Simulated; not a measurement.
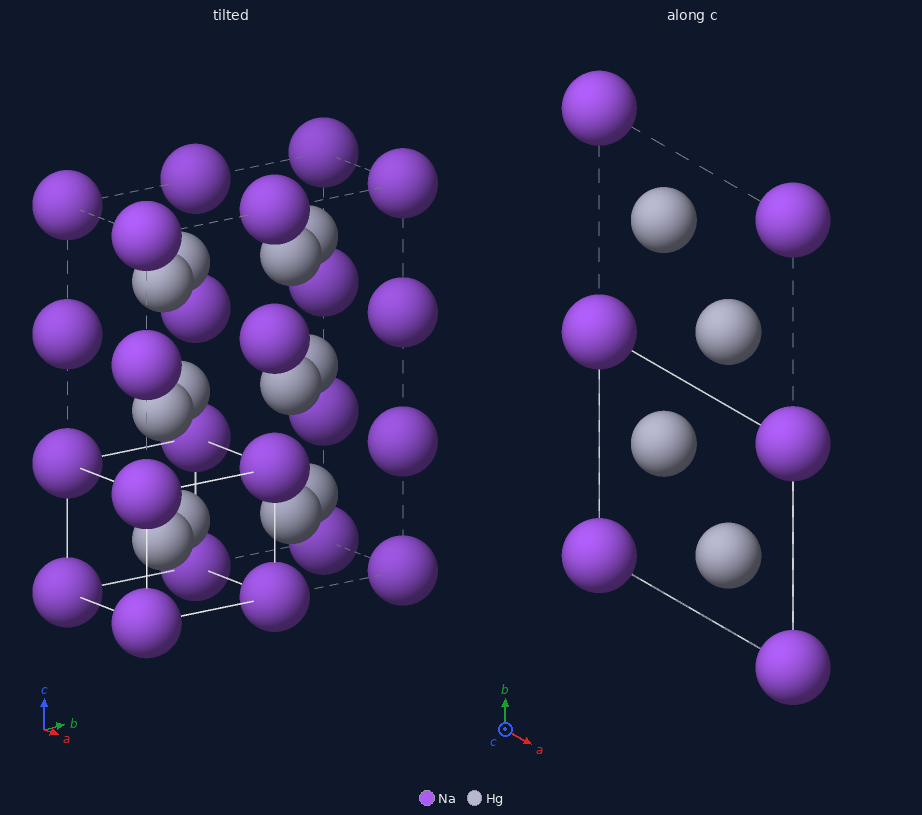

Crystal structure, spheres-only style, seen slightly off an axis and along the c axis. The structure is repeated 1×2×3 times; solid lines mark one conventional unit cell. Cell: a = 5.052 Å, b = 5.052 Å, c = 3.157 Å, α = 90.00°, β = 90.00°, γ = 120.00°.

Caption:

Its composition is NaHg2. It belongs to space group P6/mmm (No. 191) and has a primitive hexagonal lattice. Its structure type: AlB₂ type. The cell has 3 atoms, namely 1 Na, 2 Hg. Around each Na lie twelve Hg and two Na (about 3.3 Å to Hg, 3.2 Å to Na). The neighbours of Hg are six Na and five Hg (about 3.3 Å to Na, 2.9 to 3.2 Å to Hg).

The structure comes from a structure as deposited in the Crystallography Open Database. Earlier steps of the study, as a rule a relaxation of our own, may have changed the cell and positions, so they can lie some per cent off the listed ones. The program was used for an electronic-structure calculation on it.

The PBEsol single point behind this (3 atoms in its input) took 1.8 min of wall time on one thread of Arm Neoverse N1, with a peak memory of 0.72 GiB. The host was shared, so the time is rough. The program was a development build.
